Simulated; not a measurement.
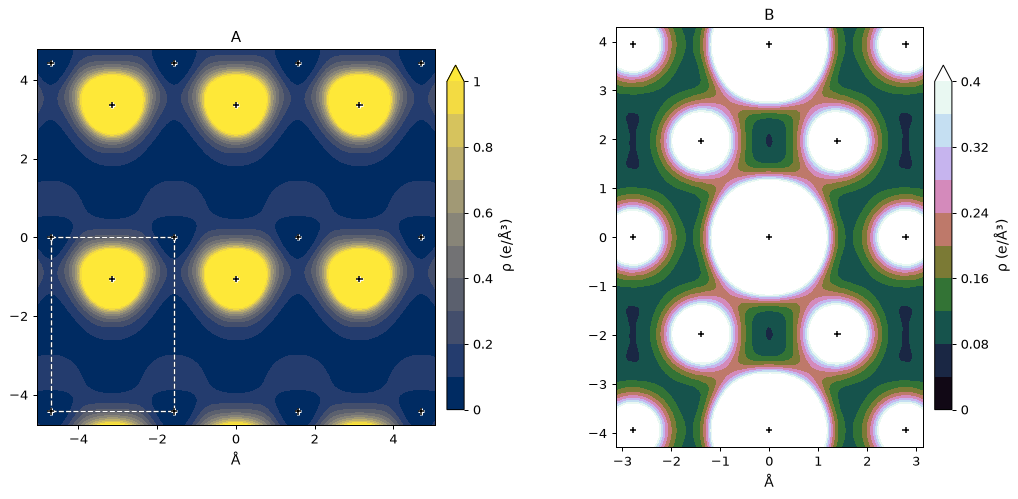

The valence electron density of 2 systems, each on a plane through atoms (crosses mark nuclei in the plane).

These are results of DFT, PBE0, plane waves, PAW, not measurements.

System 1: LaH$_{3}$, the (101) plane of the conventional cell. Space group Fm-3m; a cell that goes back to a database of computed crystals (as listed there, or changed since), not necessarily the ambient phase; started from the database structure prototype, which need not be the ambient phase.

```xyz
16
Lattice="3.9402 -3.9402 0.0000 3.9402 3.9402 0.0000 0.0000 0.0000 5.5740" Properties=species:S:1:pos:R:3 pbc="T T T"
La    0.0000    0.0000    0.0000
La    1.9701   -1.9701    2.7870
La    3.9402    0.0000    0.0000
La    1.9701    1.9701    2.7870
H     3.9402   -1.9701    1.3935
H     1.9701    0.0000    4.1805
H     3.9402    1.9701    1.3935
H     5.9103    0.0000    4.1805
H     1.9701    0.0000    1.3935
H     3.9402   -1.9701    4.1805
H     5.9103    0.0000    1.3935
H     3.9402    1.9701    4.1805
H     1.9701   -1.9701    0.0000
H     0.0000    0.0000    2.7870
H     1.9701    1.9701    0.0000
H     3.9402    0.0000    2.7870
```

System 2: AlGaN$_{2}$, the (010) plane of the conventional cell. Space group P-4m2; a cell that goes back to a database of computed crystals (as listed there, or changed since), not necessarily the ambient phase; started from the database structure prototype, which need not be the ambient phase.

Match each panel to its system.

Answer. Panel A is system 2, AlGaN$_{2}$: the plane holds Al and N. Al–N (1.89 Å): the density is about 0.7 e/Å³ at the midpoint. Panel B is system 1, LaH$_{3}$: the plane holds La and H. La–H (2.41 Å): ρ at the midpoint is about 0.38 e/Å³.

Cost: of two timed runs behind this (PBE0 single point; inputs of 4 atoms), the shorter needed 42 s of wall time and the longer 2.3 min, on 2 threads of Arm Neoverse N1 or Arm Neoverse V2. Launch command: `dft run input.yaml --threads 2 --pin off --max-ram 2211MiB --backend cpu --events-out ev --progress --plain --runs-dir out`. The hosts were shared with other jobs. The program was a development build.
